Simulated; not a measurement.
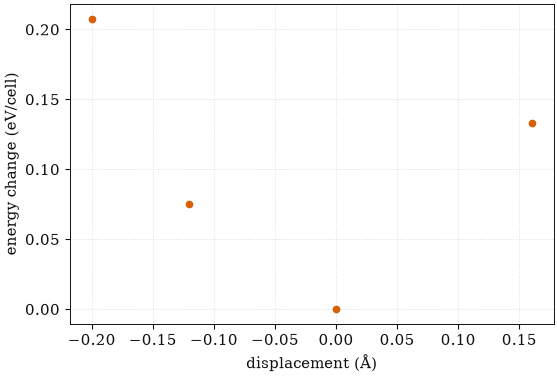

The picture above shows the energy change against displacement for Ta, space group Im-3m (No. 229).

Structure:
```xyz
8
Lattice="-3.3046 -3.3046 3.3046 -3.3046 3.3046 -3.3046 3.3046 -3.3046 -3.3046" Properties=species:S:1:pos:R:3 pbc="T T T"
Ta   -1.6523   -1.6523   -1.6523
Ta    0.0000    0.0000   -3.3046
Ta    0.0000   -3.3046    0.0000
Ta    1.6523   -1.6523   -1.6523
Ta   -3.3046    0.0000    0.0000
Ta   -1.6523    1.6523   -1.6523
Ta   -1.6523   -1.6523    1.6523
Ta    0.0000    0.0000    0.0000
```

Method: one atom of a crystal moved along a line, all else fixed, by plane-wave density functional theory with PAW datasets, free energies less that of the undisturbed cell, pressure positive in compression; scalar-relativistic. Level: r2SCAN, no spin polarisation.

- wave cutoff: 500 eV
- k mesh: 14×14×14
- occupations: Gaussian
- smearing width: 0.15 eV
- k shift: (0, 0, 0) (mesh steps)
- start: relaxed
- moved atom: 1
- direction: (1, 0, 0) (Cartesian unit vector)

From this curve and the settings, what does the calculation give for the force along the direction (sum over moved atoms) and pressure at the same points?

The force along the direction (sum over moved atoms) falls from 2.07 eV/Å at displacement −0.20 Å to −1.66 eV/Å at 0.16 Å, and changes sign near 0.00 Å. The pressure goes from 0.869 GPa at displacement −0.20 Å to 0.621 GPa at 0.16 Å, not monotonically, with a low of 0.167 GPa at 0.00 Å.

```
displacement (Å)  force along the direction (sum over moved atoms) (eV/Å)  pressure (GPa)
           -0.20                                                     2.07           0.869
           -0.12                                                     1.25           0.426
            0.00                                                     0.00           0.167
            0.16                                                    -1.66           0.621
```

Run times: 4 of the runs behind this (r2SCAN single point; inputs of 8 atoms) took 57 s to 3.4 min of wall time each, on one thread of Intel Xeon Platinum 8488C (Sapphire Rapids). Launch command: `dft run input.yaml --threads 1 --pin off --max-ram 2560MiB --backend cpu --events-out ev --progress --plain --runs-dir out`. The hosts were shared, and the program was a development build.
